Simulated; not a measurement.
System: YN.

Input

```
crystal:
  lattice:
    - [0.0, 2.647993, 2.647993]
    - [2.647993, 0.0, 2.647993]
    - [2.647993, 2.647993, 0.0]
  atoms:
    - { symbol: "Y", position: [0.0, 0.0, 0.0] }
    - { symbol: "N", position: [0.25, 0.25, 0.25] }
hamiltonian:
  xc: pbe
  pseudopotentials: { kind: paw }
kpoints:
  mp_grid: { grid: [9, 9, 9] }
scf:
  occupations: { method: gaussian, width: 0.011 }
output:
  forces: true
  stress: true
  eigenvalues: true
  write_density: true
  write_potential: true
  elf: true
  volumetric_format: npy
```

Command:

```sh
dft run input.yaml --threads 2 --pin off --max-ram 5632MiB --backend cpu --events-out ev --progress --plain --runs-dir out
```

Below, planes, directions and counts refer to the conventional cell (a = 5.30 Å, b = 5.30 Å, c = 5.30 Å, α = 90.00°, β = 90.00°, γ = 90.00°).

Space group F-43m; a cell that goes back to a database of computed crystals (as listed there, or changed since), not necessarily the ambient phase.

All numbers below come from Kohn-Sham DFT of a periodic cell, PBE, built-in PAW.

Q: What can the converged valence pseudo-density and electron localisation function tell about the bonding?

A: Y–N (2.29 Å): the density is about 0.46 e/Å³ at the midpoint; the ELF peaks at about 0.80 in the valence shell of N, 0.7 Å from its nucleus, and drops to about 0.20 between the two atoms; a closed-shell, largely ionic contact.

Q: Does the calculation make it a metal, or give it a gap?

A: It is gapped, with a Kohn–Sham gap of 2.1 eV at the computed k-points (the band edges may lie off the mesh, which would make the gap smaller).

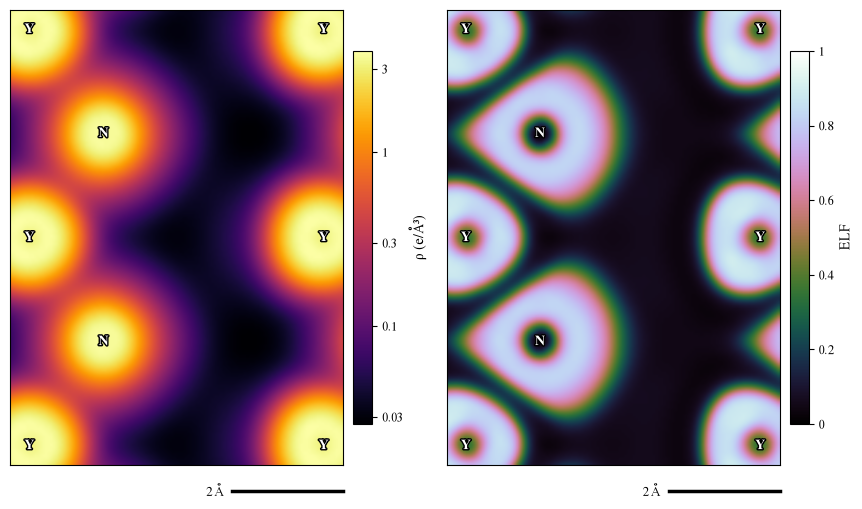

Computed valence pseudo-density and electron localisation function on the (011) plane of the conventional cell, in this order. 

The density is the valence pseudo-density of a PAW calculation; it isn't the true density close to the nuclei.

The PBE single point behind this (2 atoms in its input) took 1.5 s on 2 threads of Arm Neoverse V1, with a peak memory of 0.29 GiB. The host was shared with other jobs. The program was a development build.
